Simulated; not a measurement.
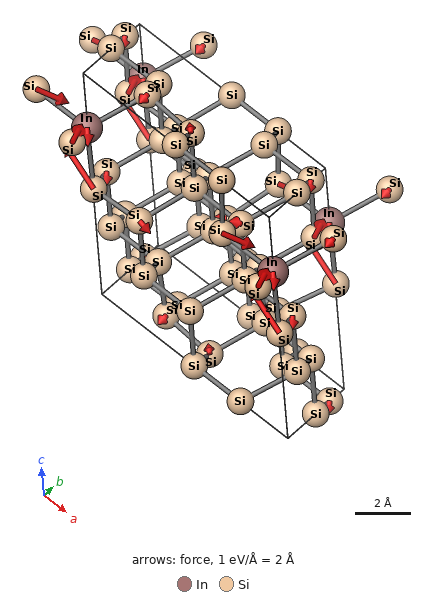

Starting geometry of a defect cell of composition InSi₃₁ (cell charge −1) with the computed forces as red arrows. Style: ball-and-stick. Shown: the cell of the calculation, slightly off an axis.

Case: In on a Si site (a), charge -1, atoms relaxed at the host's cell.

Theory: DFT r2SCAN, scalar-relativistic, plane waves, PAW. (plane-wave cutoff 500 eV; k-point mesh 2 × 2 × 2; occupations gaussian; smearing width 0.01 eV; mesh shifted by (0.5, 0.5, 0.5); no spin polarisation; atoms relaxed in a fixed cell; force threshold 0.025 eV/Å; at most 45 steps)

Q: What follows when this structure is relaxed?

A: It isn't relaxed: the largest force vector, on a Si atom, is 1.00 eV/Å. The final displacements follow the starting forces only in part (cosine between the two patterns 0.82). Over 2 accepted moves (3 points after the start) the energy falls by 96.0 meV per cell of the calculation. Largest force component: 0.73 eV/Å at the start, 0.0087 eV/Å at the end. 1 step only repeated the SCF at the same geometry. The largest moves, 0.073 Å, are those of Si atoms. Largest moves by element: Si 0.073 Å, In 0.039 Å. The cell doesn't change. Some distances before and after: In–Si 2.584 → 2.509 Å, Si–Si 2.285 → 2.328 Å, Si–Si 2.356 → 2.328 Å, In–Si 2.534 → 2.510 Å. Bond angles that change, for instance: Si–Si–Si 114.9° → 112.1°, In–Si–Si 103.9° → 106.8°, Si–In–Si 111.8° → 109.6°. Cost: 84 s on 8 threads of AMD EPYC (Zen 3) (shared host), peak memory 2.4 GiB.

Limits of the set-up: the cell is charged, on a uniform background, and energies carry no finite-size correction.
